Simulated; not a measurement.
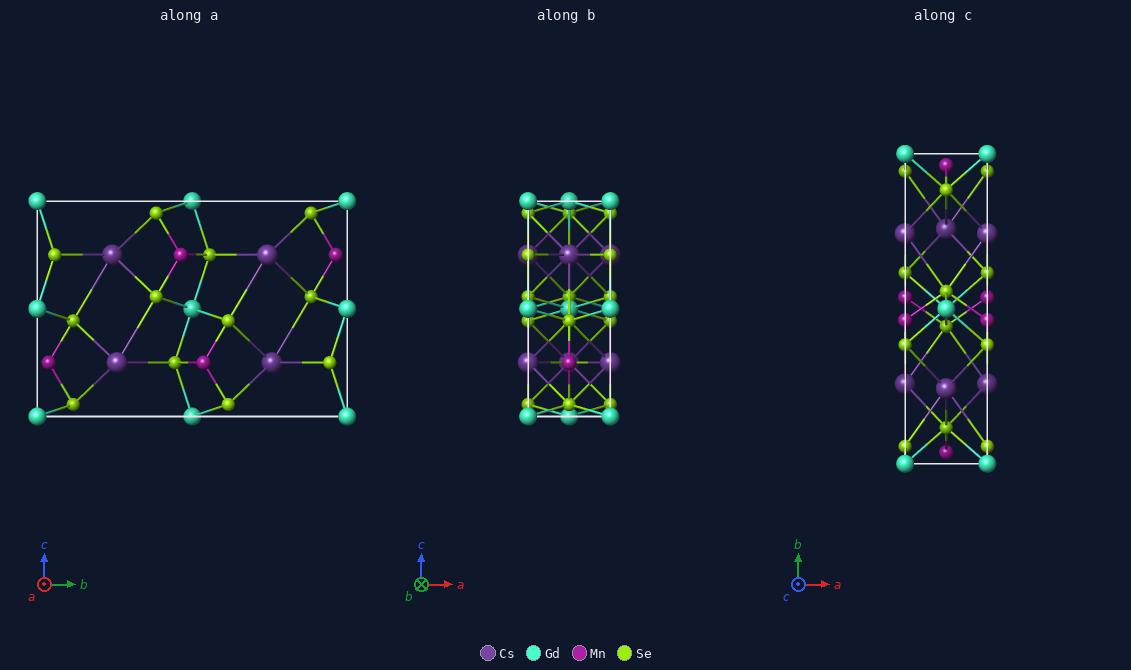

Shown here is a ball-and-stick view of the crystal, taken along the a axis, along the b axis and along the c axis. One conventional unit cell is framed, with atoms on its boundary repeated.

Cell parameters: a = 4.31 Å, b = 16.25 Å, c = 11.30 Å, α = 90.00°, β = 90.00°, γ = 90.00°.

The bonds drawn are Cs–Se up to 4.73 Å, Gd–Se up to 3.70 Å, Mn–Se up to 3.20 Å (cut-off distances).

The composition is CsGdMnSe₃.

Which of the Bravais lattices applies?

Answer. Base-centred orthorhombic.

What does the coordination shell of Gd look like?

Answer. Each Gd has six Se in an octahedral arrangement at about 2.9 Å.

In how many dimensions do the bonds extend?

Answer. With all bonds counted the structure is a three-dimensional framework. Leaving out the bonds to Cs, what remains is GdMnSe3 layers parallel to (010).

Origin of the cell: a structure based on an entry of the Crystallography Open Database, with elements exchanged, so it need not be a known form of the compound. Earlier steps of the study, as a rule a relaxation of our own, may have changed the cell and positions, so they can lie some per cent off the listed ones. A calculation with the program used it as input.

Time and hardware: the PBE+U single point behind this (36 atoms in its input) took 53 s of wall time on 8 threads of AMD EPYC 9R45 (Zen 5), with a peak memory of 11 GiB. Command: `dft run input.yaml --threads 8 --pin off --max-ram 14336MiB --backend cpu --events-out ev --progress --plain --runs-dir out`. The host was shared, and the program was a development build.
